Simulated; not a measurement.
A series of calculations on GaP

**1. Vibrations**

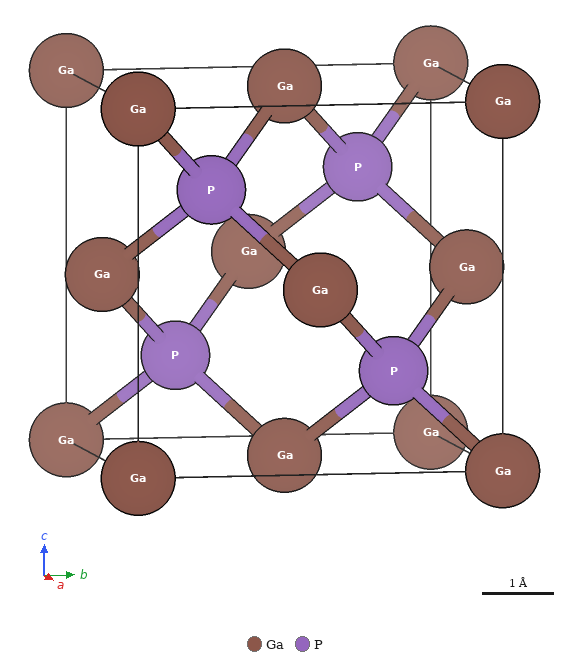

Lattice vibrations of solid GaP relaxed at 8 GPa, at the zone centre. A ball-and-stick model of the conventional cell (4 times the calculation's cell), seen slightly off an axis. Lengths and directions refer to the drawn axes.

Theory: DFT PBEsol, scalar-relativistic, plane waves, PAW. Settings: plane-wave cutoff 420 eV; k-point mesh 10 × 10 × 10; occupations fixed; target pressure 8 GPa; no spin polarisation.

Frequencies are those without the non-analytic (LO–TO) term.

Question: Give the spectrum at this point.

Answer: The calculation's cell holds 2 atoms, so there are 3 optical modes, in 1 level. The optical modes span T₂. No level is unstable.

```json
{"level": "1", "symmetry": "T₂", "frequency (cm⁻¹)": "393", "activity": "infrared- and Raman-active"}
```

The displacement patterns (one member of each degenerate set):

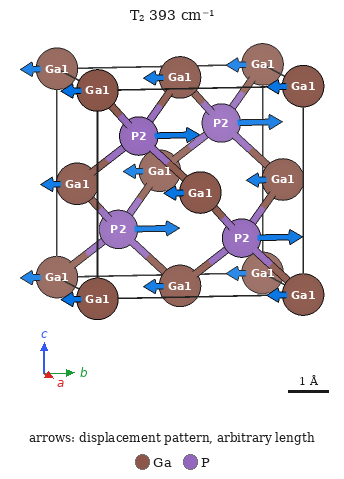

**2. Vibrations**

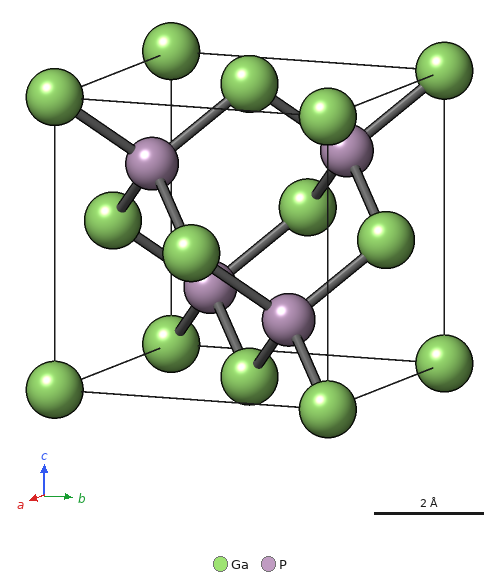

Normal modes of solid GaP at 1.02 times its rest volume, space group F-43m (No. 216), at the zone centre. The picture is a ball-and-stick view of the conventional cell (4 times the calculation's cell), seen slightly off an axis. Lengths and directions refer to the drawn axes.

Theory: DFT PBEsol, scalar-relativistic, plane waves, PAW. Set-up: plane-wave cutoff 420 eV; k-point mesh 8 × 8 × 8; occupations fixed; no spin polarisation.

Frequencies are those without the non-analytic (LO–TO) term.

**List the optical modes.**

The calculation's cell holds 2 atoms, so there are 3 optical modes, in 1 level. The optical modes span T₂. No level is unstable.

| level | symmetry | frequency (cm⁻¹) | activity |
| --- | --- | --- | --- |
| 1 | T₂ | 349 | infrared- and Raman-active |

The displacement patterns (one member of each degenerate set):

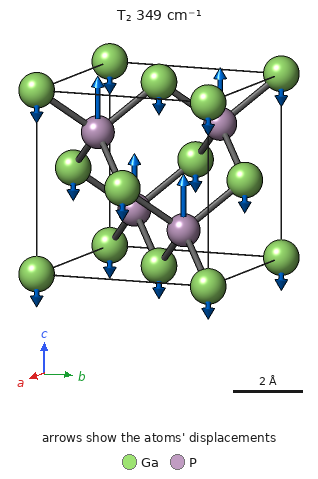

**3. One mode**

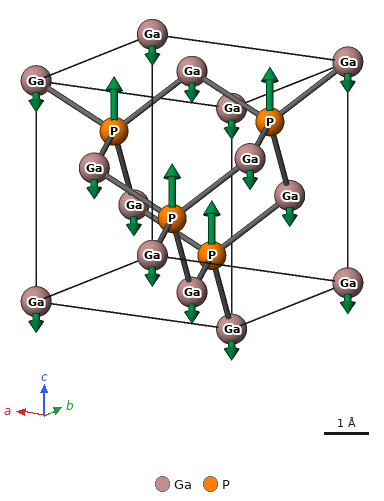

One vibrational mode of crystalline GaP relaxed at 15 GPa at the zone centre. Displacements are drawn as green arrows; their common scale and sign are arbitrary. A ball-and-stick model of the conventional cell (4 times the calculation's cell), seen from a free direction. Lengths and directions refer to the drawn axes.

Method: DFT PBEsol, scalar-relativistic, plane waves, PAW. (plane-wave cutoff 420 eV; k-point mesh 10 × 10 × 10; occupations fixed; target pressure 15 GPa; no spin polarisation)

Frequencies are those without the non-analytic (LO–TO) term.

Q: What mode is this, and where does it lie in the spectrum?

A: This is the T₂ mode (triply degenerate; one member of the set is drawn) at 418 cm⁻¹, the only optical level, infrared- and Raman-active by symmetry. The P sublattice moves against the Ga sublattice, along c; the kinetic energy is shared as P 69 %, Ga 31 %. Its infrared intensity is 12 (D/Å)²/amu for the set. The value is the transverse one; the longitudinal partner lies at 445 cm⁻¹.

**4. One mode**

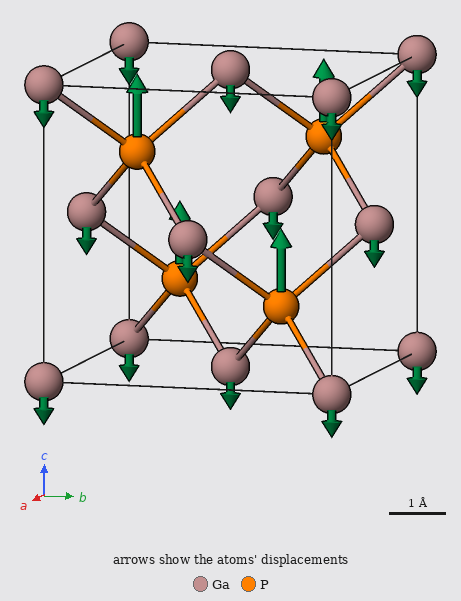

One vibrational mode of solid GaP at 0.98 times its rest volume at the zone centre. The green arrows give the relative displacements of the atoms. Style: ball-and-stick. Shown: the conventional cell (4 times the calculation's cell), slightly off an axis. Lengths and directions refer to the drawn axes.

Computed with an electronic-structure code, DFT PBEsol, scalar-relativistic, plane waves, PAW. Settings: plane-wave cutoff 420 eV; k-point mesh 8 × 8 × 8; occupations fixed; no spin polarisation.

Frequencies are those without the non-analytic (LO–TO) term.

Question: Give the symmetry, activity and frequency of this mode.

Answer: This is the T₂ mode (triply degenerate; one member of the set is drawn) at 366 cm⁻¹, the only optical level, infrared- and Raman-active by symmetry. The P sublattice moves against the Ga sublattice, along c; the kinetic energy is shared as P 69 %, Ga 31 %. Its infrared intensity is 14 (D/Å)²/amu for the set. The value is the transverse one; the longitudinal partner lies at 397 cm⁻¹.

Time and hardware: 4 timed runs behind this (PBEsol phonon) took 24 to 38 s of wall time each, on one thread of Intel Xeon 6975P-C (Granite Rapids). Launch command: `dft run input.yaml --threads 1 --pin off --max-ram 3072MiB --backend cpu --events-out ev --progress --plain --runs-dir out`. The hosts were shared with other jobs. The program was a development build.
